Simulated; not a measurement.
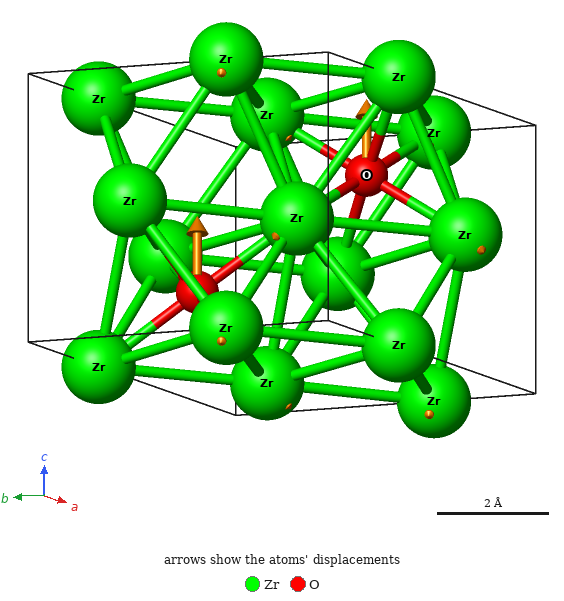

One vibrational mode of crystalline Zr3O at the zone centre. The orange arrows are the displacements of the atoms (eigenvector over the root of the mass), of arbitrary overall length and sign. Style: ball-and-stick. Shown: the cell of the calculation, from a free direction.

Computed with an electronic-structure code, DFT PBEsol, scalar-relativistic, plane waves, PAW.

Input file:
```yaml
crystal:
  lattice:
    - [5.5833920356, 0.0, 0.0]
    - [-2.7916960178, 4.8353593421, 0.0]
    - [0.0, 0.0, 5.1559330596]
  atoms:
    - { symbol: Zr, position: [0.3393912867, 0.0, 0.0] }
    - { symbol: Zr, position: [0.3393912867, 0.3393912867, 0.5] }
    - { symbol: Zr, position: [0.0, 0.3393912867, 0.0] }
    - { symbol: Zr, position: [0.6606087133, 0.0, 0.5] }
    - { symbol: Zr, position: [0.6606087133, 0.6606087133, 0.0] }
    - { symbol: Zr, position: [0.0, 0.6606087133, 0.5] }
    - { symbol: O, position: [0.3333333333, 0.6666666667, 0.25] }
    - { symbol: O, position: [0.6666666667, 0.3333333333, 0.75] }
basis:
  ecutwfc: 420
kpoints:
  mp_grid: { grid: [12, 12, 8] }
hamiltonian:
  xc: pbesol
scf:
  occupations: { method: gaussian, width: 0.15 }
output:
  eigenvalues: true
phonons:
  method: fd
  supercell: [1, 1, 1]
  amplitude: 0.02
  eigenvectors: true
  dielectric: false
```

Launched with:
```bash
dft run input.yaml --threads 2 --pin off --max-ram 5120MiB --backend cpu --events-out ev --progress --plain --runs-dir out
```

> Describe the mode and give its frequency.

This is the A₂ mode at 437 cm⁻¹, optical level 13 of 14, counted from below, infrared-active by symmetry. The kinetic energy is shared as O 89 %, Zr 11 %. In this calculation the crystal has no gap, so free carriers would screen its infrared response.

Run time: the PBEsol phonon run behind this took 5.5 min of wall time on 2 threads of Intel Xeon 6975P-C (Granite Rapids), with a peak memory of 2.8 GiB. The host was shared, so the time is rough. The program was a development build.
